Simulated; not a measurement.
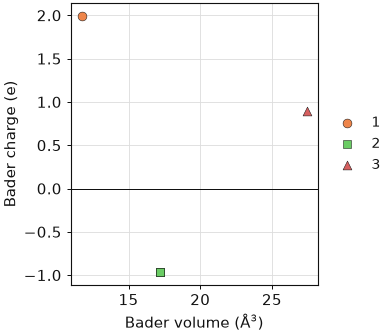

Bader charges of the atoms (positive: electrons lost), against the volumes of their basins.

The material is RbClO3, space group R3m (No. 160), 5 atoms in the cell, a database entry, rescaled; a = 4.50 Å, b = 4.50 Å, c = 4.50 Å, α = 86.42°, β = 86.42°, γ = 86.42°.

DFT with PBE, PAW plane waves, no spin polarisation, 6×6×6 k mesh, 420 eV cutoff, Fermi-Dirac smearing of 0.1 eV.

Q: Which number is which element?

A: 1 is Cl; 2 is O; 3 is Rb. The Bader charges are Cl +2.00 e, Rb +0.89 e and O −0.96 e.

The atoms aren't at rest in this cell (largest force 0.7 eV/Å), so the relaxed material can differ.

Run time: the run behind this (5 atoms in its input) needed 63 s on one thread of Arm Neoverse V1, with a peak memory of 0.4 GiB. The host was shared with other jobs. The program was a development build.
